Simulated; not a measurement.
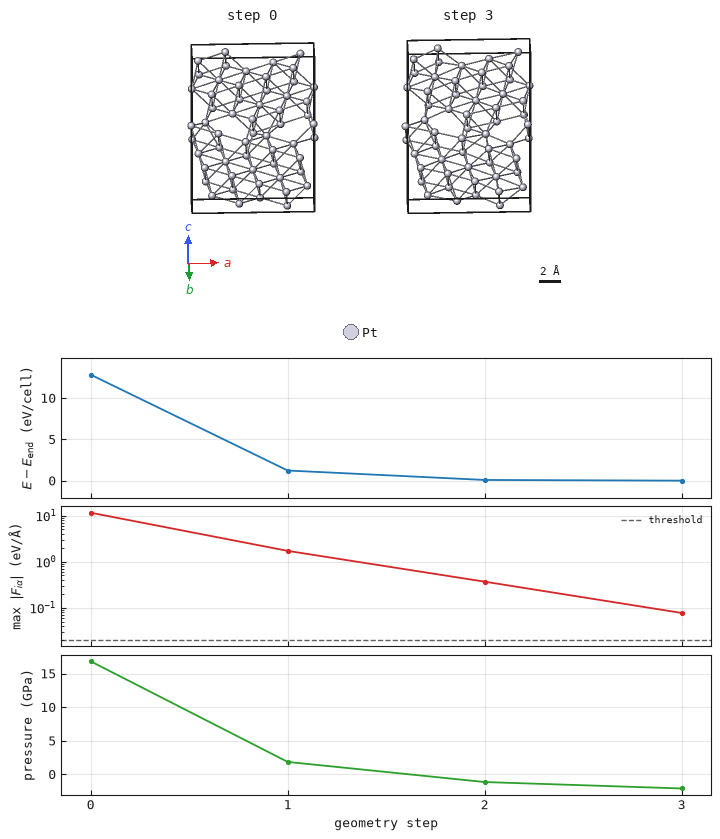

First and last geometry of a relaxation of an interface cell of composition Pt, with the history of the run. The picture is a ball-and-stick view of the cell of the calculation, reduced to other axes, seen from a free direction. Lengths and directions refer to the drawn axes.

Case: symmetric tilt boundary Sigma 9 (4 1 1), mirror between planes, shift [0, 0.5].

Method: DFT PBEsol, scalar-relativistic, plane waves, PAW. (plane-wave cutoff 420 eV; k-point mesh 12 × 4 × 2; occupations gaussian; smearing width 0.1 eV; no spin polarisation; cell relaxed at fixed a, b, alpha, beta, gamma; force threshold 0.02 eV/Å; at most 60 steps)

Question: What do the curves and the structures tell?

Answer: The run was cut off at its time limit before it had confirmed the relaxation, so the last structure need not be the relaxed one. The energy falls by 12.828 eV per cell of the calculation in 3 geometry steps. Largest force component: 12 eV/Å at the start, 0.077 eV/Å at the end. The pressure goes from 16.82 to −2.11 GPa. The largest moves relative to the cell, 0.33 Å, are those of Pt atoms. The volume changes by +2.7 %, with a unchanged at 11.754 Å, b unchanged at 2.771 Å, c 16.923 → 17.383 Å (+2.7 %). Among the contacts that change: Pt–Pt 2.184 → 2.674 Å, Pt–Pt 2.771 → 2.586 Å, Pt–Pt 2.771 → 2.916 Å, Pt–Pt 2.771 → 2.631 Å.

```tsv
step	E − E(0), meV/atom	largest force component, eV/Å	pressure, GPa	volume, Å³/atom
0	0.00	11.5287	16.82	15.308
1	-322.22	1.7102	1.84	15.507
2	-353.98	0.3667	-1.15	15.653
3	-356.33	0.0768	-2.11	15.724
```

Timing: a run of the PBEsol cell relaxation behind this (36 atoms in its input) was stopped at its time limit after 51 min of wall time on 4 threads of Arm Neoverse V1, with a peak memory of 7.7 GiB. Launch command: `dft run input.yaml --threads 4 --pin off --max-ram 11264MiB --backend cpu --events-out ev --progress --plain --runs-dir out`. The host was shared, so the time is rough. The program was a development build.
